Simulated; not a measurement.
# WS2: 5 runs along one coordinate

System: WS2 (P6₃/mmc, 6 atoms in the cell).
Method: Kohn-Sham DFT of a periodic cell, PBE, built-in PAW, no spin polarisation.

The 5 runs differ only in the geometry, by a strain of the cell at fixed fractional positions. Against run 3, the strain is εzz = η. The structure derives from an entry of the Crystallography Open Database.

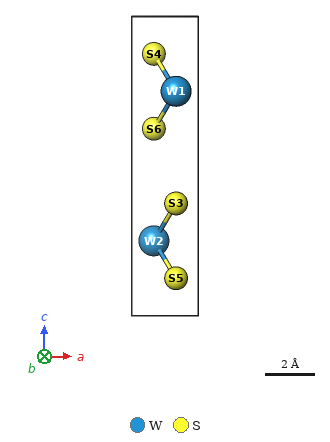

Figure 1. The structure of run 3 (ball-and-stick view of the cell of the calculation, along the b axis; atoms are numbered from 1 in the order of the input). An atom can appear more than once, as a periodic image.

## Input of run 3
```yaml
crystal:
  lattice:
    - [3.18, 0.0, 0.0]
    - [-1.59, 2.753960784, 0.0]
    - [0.0, 0.0, 12.375]
  atoms:
    - { symbol: W, position: [0.6666666667, 0.3333333333, 0.75] }
    - { symbol: W, position: [0.3333333333, 0.6666666667, 0.25] }
    - { symbol: S, position: [0.6666666667, 0.3333333333, 0.375] }
    - { symbol: S, position: [0.3333333333, 0.6666666667, 0.875] }
    - { symbol: S, position: [0.6666666667, 0.3333333333, 0.125] }
    - { symbol: S, position: [0.3333333333, 0.6666666667, 0.625] }
hamiltonian:
  xc: pbe
  pseudopotentials: { kind: paw }
kpoints:
  mp_grid: { grid: [8, 8, 2] }
scf:
  occupations: { method: fermi_dirac, width: 0.05 }
output:
  forces: true
  stress: true
  eigenvalues: true
```

Command:
```bash
dft run input.yaml --threads 2 --pin off --max-ram 5632MiB --backend cpu --events-out ev --progress --plain --runs-dir out
```

Run 4 differs from it as follows:
```diff
-    - [0.0, 0.0, 12.375]
+    - [0.0, 0.0, 12.5]
```

## Results, with one run withheld

```csv
run,strain parameter η (%),"free energy per atom, from the lowest run given (meV)",pressure (GPa),gap on the mesh (eV)
1,−3.0303,39.63,10.02,0.90
2,−1.0101,9.37,5.94,1.10
3,0.0000,0.00,4.06,1.14
4,1.0101,?,?,?
5,5.0505,4.37,−3.93,1.35
```

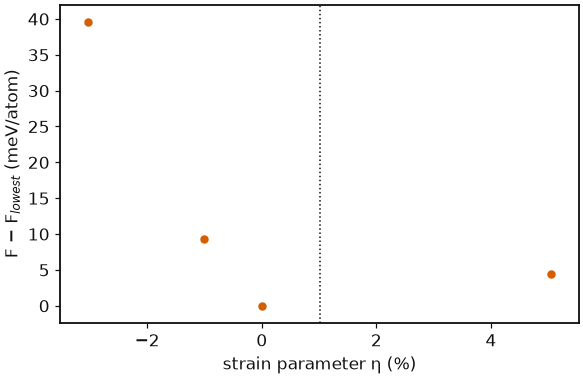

Figure 2. Free energy per atom of the runs given; the dotted line marks run 4.

Fit the runs given and predict run 4.

A quadratic polynomial in the coordinate, fitted to the 4 runs given, misses them by at most 0.19 meV per atom. With x = η − 0.2525, it reads F = −2.0235 − 6.9832 x + 1.7336 x² (meV per atom). At run 4 it gives −6.32 meV per atom, and the run itself gives −5.75. The fit has its minimum at η = 2.2666 %. The fit misses that run by 0.57 meV per atom. The gap on the mesh goes, without turning, from 0.90 eV in run 1 to 1.35 eV in run 5; run 4 has 1.19 eV. These are gaps of this functional on this mesh, which can miss the band edges; they aren't the measured gap.

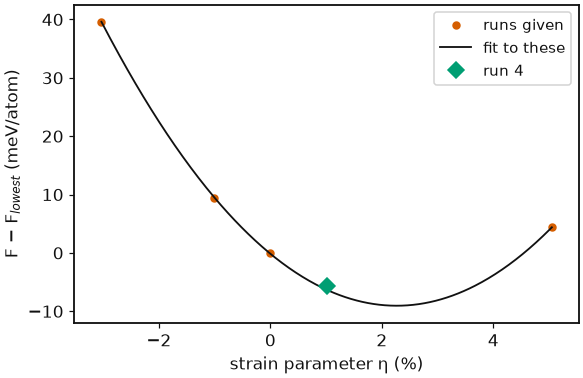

Figure 3. The fit and the withheld run.

## Output, shortened to warnings, some set-up lines, iterations and results (run 4)
```
Basis set: ecut = 420 eV, 2129 PW (Γ), exchange–correlation on 48×48×180 points (8 copies of the dense FFT grid, shifted against one another)
Symmetry: 24 space group operations
k-points: 20 of 128
Initial density: superposition of atomic densities (neutral atoms: chi_scale 0, normalization atom), corrected by the library's trained network
[...]
SCF iter   1: F=—  HF=-24382.790575 eV  |F-HF|=—  |Δ(HF+E_count)|=         —  Δρ=5.07e-3  dr2=1.58e-2  ethr=1.77e-3  ⟨swp⟩=6.2  Hψ=2959  notcnv=0
SCF iter   2: F=—  HF=-24382.795137 eV  |F-HF|=—  |Δ(HF+E_count)|=   4.56e-3  Δρ=2.71e-3  dr2=2.07e-3  ethr=3.03e-5  ⟨swp⟩=2.0  Hψ=1048  notcnv=0
SCF iter   3: F=—  HF=-24382.798889 eV  |F-HF|=—  |Δ(HF+E_count)|=   3.75e-3  Δρ=1.17e-3  dr2=4.39e-4  ethr=3.99e-6  ⟨swp⟩=2.4  Hψ=962  notcnv=0
SCF iter   4: F=—  HF=-24382.799808 eV  |F-HF|=—  |Δ(HF+E_count)|=   9.19e-4  Δρ=6.39e-5  dr2=5.21e-6  ethr=8.44e-7  ⟨swp⟩=2.0  Hψ=961  notcnv=0
SCF iter   5: F=—  HF=-24382.799822 eV  |F-HF|=—  |Δ(HF+E_count)|=   1.36e-5  Δρ=1.38e-5  dr2=2.30e-7  ethr=1.00e-8  ⟨swp⟩=2.0  Hψ=1056  notcnv=0
SCF iter   6: F=-24382.799822 eV  HF=-24382.799822 eV  |F-HF|=1.38e-8  |Δ(HF+E_count)|=   4.63e-8  Δρ=4.86e-6  dr2=3.29e-8  ethr=1.92e-10  ⟨swp⟩=7.2  Hψ=2772  notcnv=0
SCF 1 converged in 6 iterations: F = -24382.799822 eV  dr2 = 3.29e-8
SCF converged after 6 iterations
Free energy (F): -24382.799822 eV
Harris-Foulkes:  -24382.799822 eV  (|F-HF|=1.38e-8)
Internal energy: -24382.799821 eV  (E = F + TS)
E sigma→0 (E₀):  -24382.799822 eV
Entropy (-TS):   -0.000001 eV (-0.000 meV/atom)
Fermi energy:    11.794197 eV
--- Per-component energies (eV) ---
  E_band       = -396.022415
  E_kinetic    = 1332.609778
  E_local      = -3640.443443  (includes V_loc(G=0)·N_el)
  E_nonlocal   = 114.704318
  E_hartree    = 1448.729261
  E_xc         = -924.383411
  E_vxc        = -830.174620  (∫ρ·V_xc dr)
  E_paw        = -19526.253091  (= ΣΔE_a)
  E_vpaw       = -270.179194  (= ΣTr[D̂ρ^β])
  E_aug_tail   = -0.000119  (compensation charges beyond the density's cutoff)
  E_ewald      = -3187.763116
  E_smearing   = -0.000001  (= −TS)
  E_closure    = -0.000000  (closes the sum)
  Σ components = -24382.799822   (vs F -24382.799822, Δ=0.00e0)
--- Forces (eV/Å), atoms counted from 1 ---
  atom   1  W      0.00000000    -0.00000000    -0.00000000
  atom   2  W     -0.00000000     0.00000000     0.00000000
  atom   3  S      0.00000000    -0.00000000     0.12959768
  atom   4  S     -0.00000000     0.00000000     0.12959768
  atom   5  S      0.00000000    -0.00000000    -0.12959768
  atom   6  S     -0.00000000     0.00000000    -0.12959768
  max |Σ_I F_I| component: 6.94e-18 eV/Å
--- Stress (GPa, compression-positive) ---
        1.663981      -0.000000      -0.000000
        0.000000       1.663981      -0.000000
       -0.000000      -0.000000       3.508614
  P = ⅓ Tr σ = 2.2789 GPa (22.789 kbar)
```

Notes: Spin–orbit coupling is left out, which matters for W.

Timing: 5 timed runs behind this (PBE single point; inputs of 6 atoms) needed 1.6 to 1.7 s of wall time each (median 1.6 s), on 2 threads of Arm Neoverse V2. The hosts were shared, and the program was a development build.
